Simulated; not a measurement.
System: ZnS, space group P6_3mc (No. 186).

The given structure:
```yaml
crystal:
  lattice:
    - [3.81100, 0.00000, 0.00000]
    - [-1.90550, 3.30042, 0.00000]
    - [0.00000, 0.00000, 6.23400]
  atoms:
    - { symbol: Zn, position: [0.33333, 0.66667, 0.00000] }
    - { symbol: Zn, position: [0.66667, 0.33333, 0.50000] }
    - { symbol: S, position: [0.33333, 0.66667, 0.38500] }
    - { symbol: S, position: [0.66667, 0.33333, 0.88500] }
```

Computed with an electronic-structure code: homogeneous strain of a crystal along one Voigt pattern with engineering shear, fractional coordinates fixed, by plane-wave density functional theory with PAW datasets, free energies less that of the undisturbed cell; scalar-relativistic. Level: PBEsol, no spin polarisation.

```csv
setting,value
wave cutoff,420 eV
k mesh,9×9×6
occupations,Gaussian
smearing width,0.05 eV
k shift,"(0, 0, 0) (mesh steps)"
start,as given
strain pattern,"(0, 0, 0, 0, 0, 1) (xx yy zz yz xz xy with engineering shear)"
```

Describe the result: the energy change against strain. The strain takes the values −0.020, −0.010, 0.000, 0.005, 0.015.

The energy change is 1.41 meV/atom at strain −0.020 and 0.80 meV/atom at 0.015; the lowest computed point is at strain 0.000 (0.00 meV/atom), and no other minimum shows.

```
strain  energy change (meV/atom)
-0.020                      1.41
-0.010                      0.35
 0.000                      0.00
 0.005                      0.09
 0.015                      0.80
```

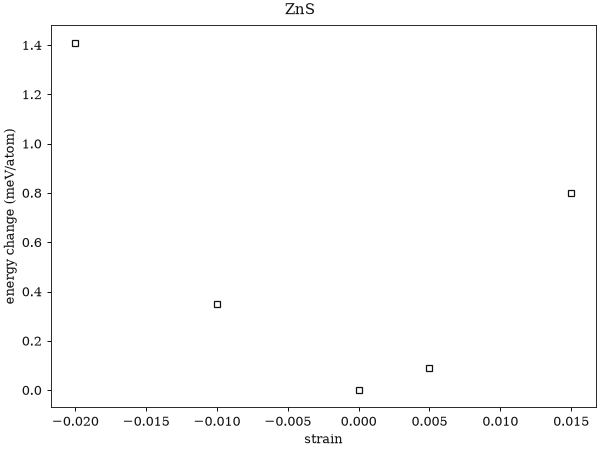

Limits of the calculation: odd k mesh can miss points on the zone edge; reference crystal is not relaxed.

Cost: 5 of the runs behind this (PBEsol single point; inputs of 4 atoms) took 6.5 to 21 s of wall time each (median 21 s), on one thread (processor not recorded). The program was a development build.
